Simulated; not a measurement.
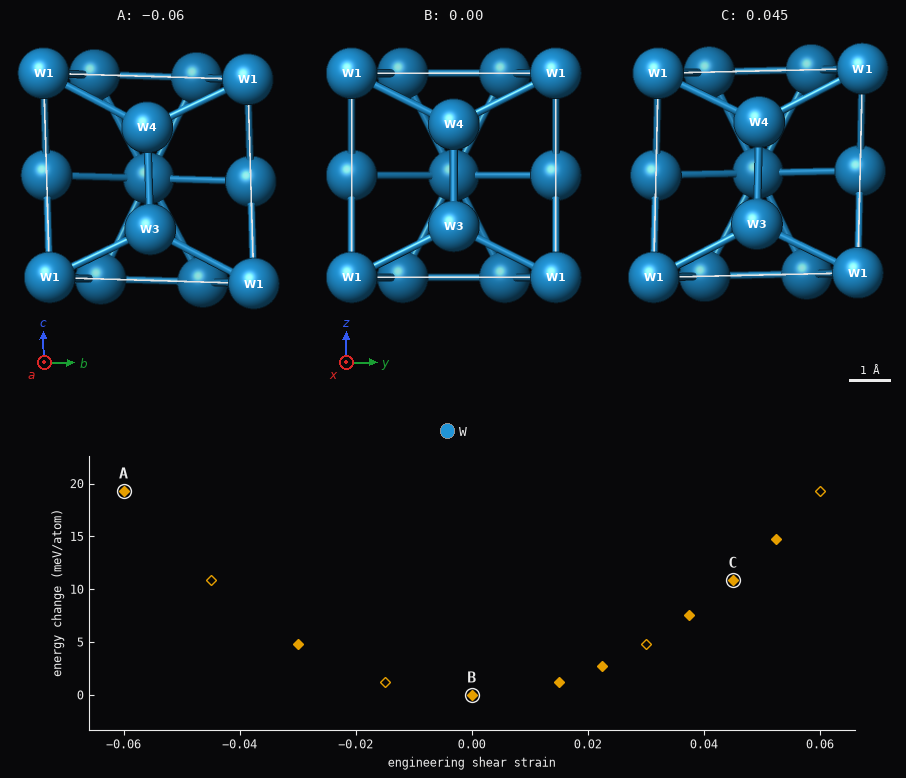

Energy scan for a crystal of W (Pm-3n), in which the cell is strained in shear in the yz plane, with the atoms kept at their fractional coordinates. x, y and z are the Cartesian axes of the input. The lettered frames are marked on the plot. Hollow markers are points alike by symmetry, not computed again. Style: ball-and-stick. Shown: the cell of the calculation, along the a axis.

The calculation used DFT r2SCAN, scalar-relativistic, plane waves, PAW. (plane-wave cutoff 500 eV; k-point mesh 8 × 8 × 8; occupations gaussian; smearing width 0.15 eV; no spin polarisation). Energies (free energies at the smearing named) are counted from the relaxed crystal.

Question: Read off the main features of the energy profile.

Answer: The lowest computed point lies at the strain 0.00 (0.0 meV/atom). At the ends of the scan the energy is 19.3 meV/atom (−0.06) and 19.3 meV/atom (0.06). The curvature at zero strain, (1/V) d²E/dε², is about 110 GPa; it is C₄₄ with clamped ions. The distortion takes the space group from Pm-3n to Cccm. At the strain −0.06 the cell of the drawing goes b 5.053 → 5.055 Å, c 5.053 → 5.055 Å, α 90.0° → 93.4°.

Timing: 8 of the runs behind this (r2SCAN single point; inputs of 8 atoms) needed 57 s to 2.1 min of wall time each (median 95 s), on 2 threads of Intel Xeon at 2.5 GHz (Skylake/Cascade Lake). Launch command: `dft run input.yaml --threads 2 --pin off --max-ram 5120MiB --backend cpu --events-out ev --progress --plain --runs-dir out`. The hosts were shared, and the program was a development build.
